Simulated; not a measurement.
A series of calculations on SiC26

**1. Relaxation**

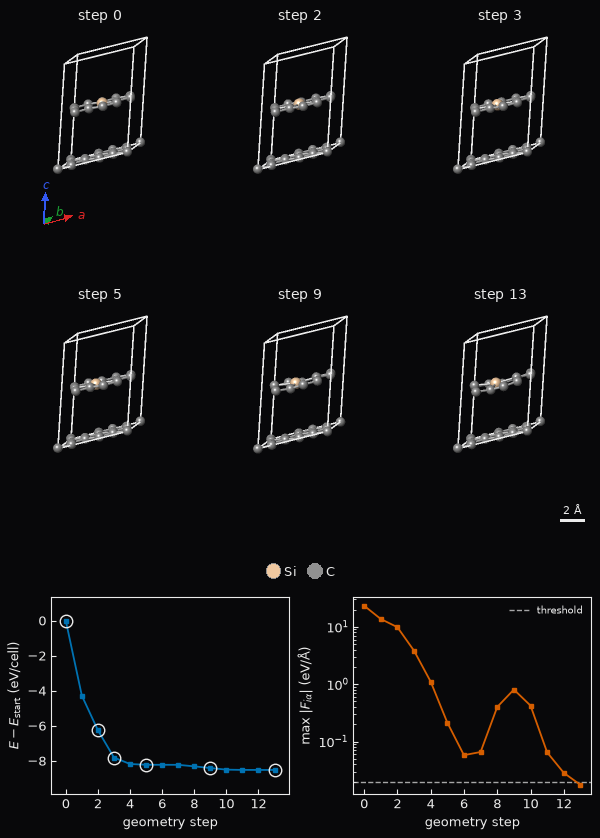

Frames of a relaxation of a defect cell of composition SiC₂₆, marked on the history of the run. Style: ball-and-stick. Shown: the cell of the calculation, reduced to other axes (origin shifted), slightly off an axis. Lengths and directions refer to the drawn axes.

Case: Si after trading places with the vacancy, charge +0, atoms relaxed.

Level of theory: DFT PBE, scalar-relativistic, plane waves, PAW. Settings: plane-wave cutoff 420 eV; k-point mesh 4 × 4 × 4; occupations gaussian; smearing width 0.1 eV; no spin polarisation; atoms relaxed in a fixed cell; force threshold 0.02 eV/Å; at most 60 steps.

### What happens along the run?

After 13 geometry steps the energy has fallen by 8.516 eV per cell of the calculation. Largest force component: 23 eV/Å at the start, 0.018 eV/Å at the end. The largest move is that of the Si atom, 0.66 Å roughly along [−3 −1 0]. Largest moves by element: Si 0.66 Å, C 0.26 Å. The cell stays as it was. Some distances before and after: C–Si 2.467 → 3.084 Å, C–Si 2.467 → 3.043 Å, C–Si 2.467 → 1.898 Å, C–Si 1.424 → 1.910 Å. New bonds form: C–Si (2.47 → 1.90 Å), C–Si (2.47 → 1.91 Å). Among the angles between lasting bonds that change: C–Si–C 120.0° → 86.8°, Si–C–C 120.0° → 101.8°, Si–C–C 120.0° → 105.3°. Cost: 7.5 min on 4 threads of Arm Neoverse V2 (shared host), peak memory 1.4 GiB. From step 0 to 2: the Si atom moves most (0.32 Å), energy −6.250 eV per cell of the calculation. From step 2 to 3: the Si atom moves most (0.19 Å), energy −1.557 eV per cell of the calculation. From step 3 to 5: the Si atom moves most (0.15 Å), energy −0.414 eV per cell of the calculation. From step 5 to 9: C atoms move most (0.26 Å), energy −0.186 eV per cell of the calculation. From step 9 to 13: C atoms move most (0.15 Å), energy −0.109 eV per cell of the calculation.

Limits of the set-up: the periodic images lie only 6.5 Å apart, so the values are limited by the cell's size.

**2. Relaxation**

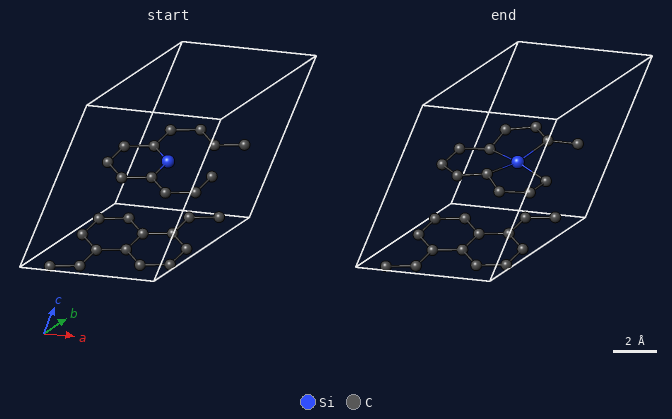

The structure of a defect cell of composition SiC$_{26}$ before (left) and after (right) a relaxation, at one scale.

A ball-and-stick model of the cell of the calculation, reduced to other axes (origin shifted), seen from a free direction. Lengths and directions refer to the drawn axes.

Case: Si on a C site beside a C vacancy, charge +0, atoms relaxed.

The calculation used DFT PBE, scalar-relativistic, plane waves, PAW. Settings: plane-wave cutoff 420 eV; k-point mesh 4 × 4 × 4; occupations gaussian; smearing width 0.1 eV; no spin polarisation; atoms relaxed in a fixed cell; force threshold 0.02 eV/Å; at most 60 steps.

Question: Summarise the run.

Answer: The atom that moves furthest is the Si atom (0.65 Å along [3 1 0]). Largest moves by element: Si 0.65 Å, C 0.26 Å. The cell doesn't change. Among the contacts that change: C–Si 2.467 → 3.083 Å, C–Si 2.467 → 3.043 Å, C–Si 2.467 → 1.898 Å, C–Si 1.424 → 1.909 Å. New bonds form: C–Si (2.47 → 1.90 Å), C–Si (2.47 → 1.91 Å). Among the angles between lasting bonds that change: C–Si–C 120.0° → 86.8°, Si–C–C 120.0° → 101.9°, Si–C–C 120.0° → 105.3°. The energy falls by 8.515 eV per cell of the calculation in 10 geometry steps. The largest force component goes from 23 to 0.0079 eV/Å.

Limits of the set-up: the periodic images lie only 6.5 Å apart, so the values are limited by the cell's size.

**3. Path**

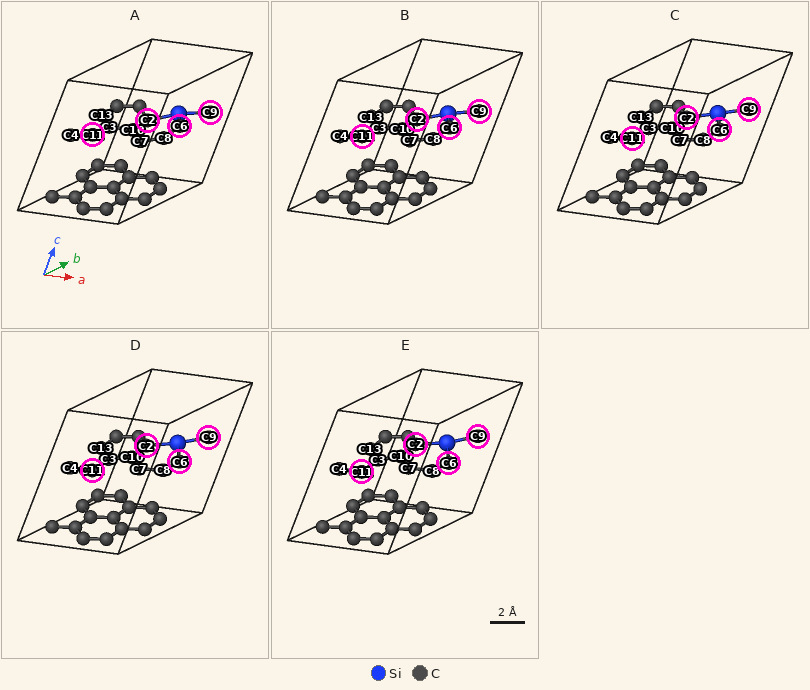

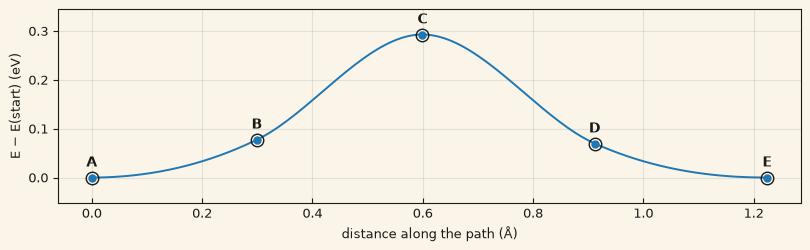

A nudged-elastic-band calculation for a defect cell of composition SiC₂₆ (27 atoms in the cell). Images are numbered from 0 (start) to 4 (end). Frames A to E are images 0, 1, 2, 3, 4. A ball-and-stick model of the reduced simulation cell (origin moved), seen from a free direction. The atoms that move most are ringed. Lengths and directions refer to the drawn axes. Bonds to atoms that aren't drawn are left out.

The calculation used DFT PBE, scalar-relativistic, plane waves, PAW. Run with plane-wave cutoff 420 eV; k-point mesh 4 × 4 × 4; Gaussian smearing 0.1 eV; 3 movable images; climbing image.

**Describe the mechanism and the energy profile.**

A C atom travels furthest, 0.50 Å from end to end, along [−1 −2 3], on a straight line. It doesn't move alone: C (0.46 Å), C (0.32 Å), C (0.50 Å), C (0.32 Å) move with it. The two ends have the same energy, and the highest point, image 2, lies 0.293 eV above the start. The band converged in 4 iterations. The largest component of the band force went from 0.88 to 0.014 eV/Å. The climbing image converged on the top of the path. Its curvatures weren't checked.

Limits of the set-up: the periodic images lie only 6.5 Å apart, so the values are limited by the cell's size.
